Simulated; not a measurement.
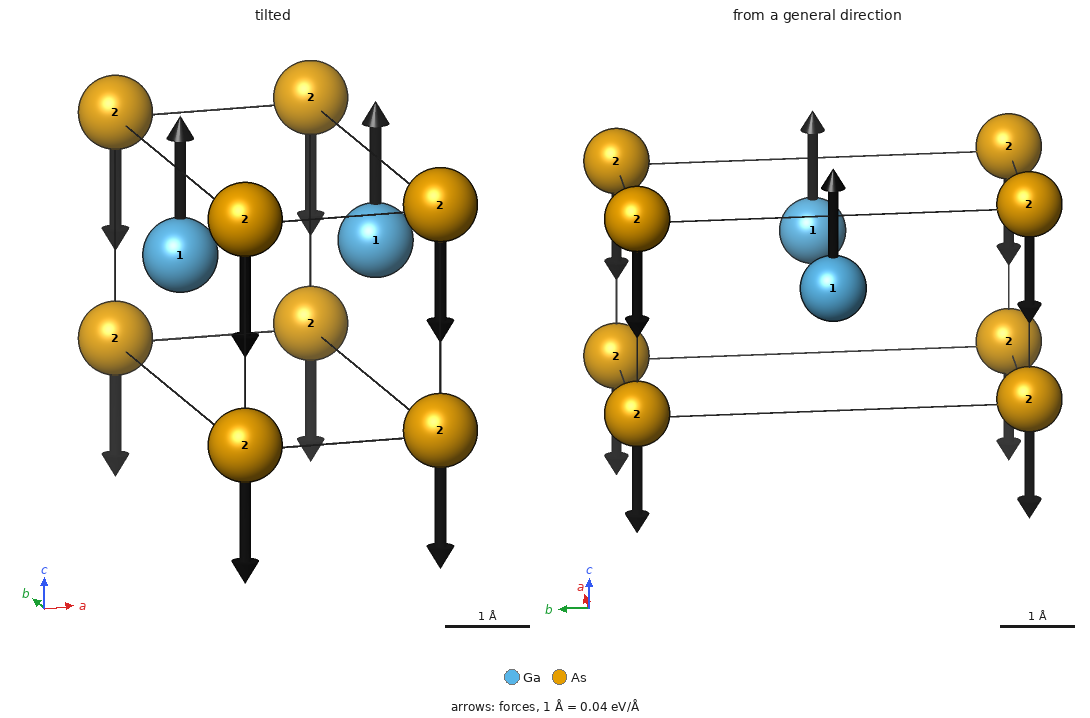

The image is a spheres-only drawing of a crystal, viewed slightly off an axis and from a general direction. Atoms at the boundary of the simulation cell (the box) are drawn once for each face, edge or corner they touch. The arrows are the computed forces on the atoms.

System: GaAs. Calculation details: DFT PBEsol, scalar-relativistic, plane waves, PAW; wavefunction cutoff 420 eV, a 16×8×14 k-point mesh, Gaussian smearing of 0.1 eV, no spin polarisation.

Question: Do the forces show a relaxed structure?

Answer: No. The atoms still feel forces of up to about 0.052 eV/Å, above a usual threshold of 0.01 to 0.03 eV/Å.

Question: Where is the maximum force, and how large is it?

Answer: Ga1 and As2, about 0.052 eV/Å.

The model was built from a structure listed in the Materials Project. The cell was then strained or its atoms displaced on purpose. It went into a calculation with the program.

The PBEsol single point behind this (2 atoms in its input) took 14 s of wall time on one thread (processor not recorded). The program was a development build.
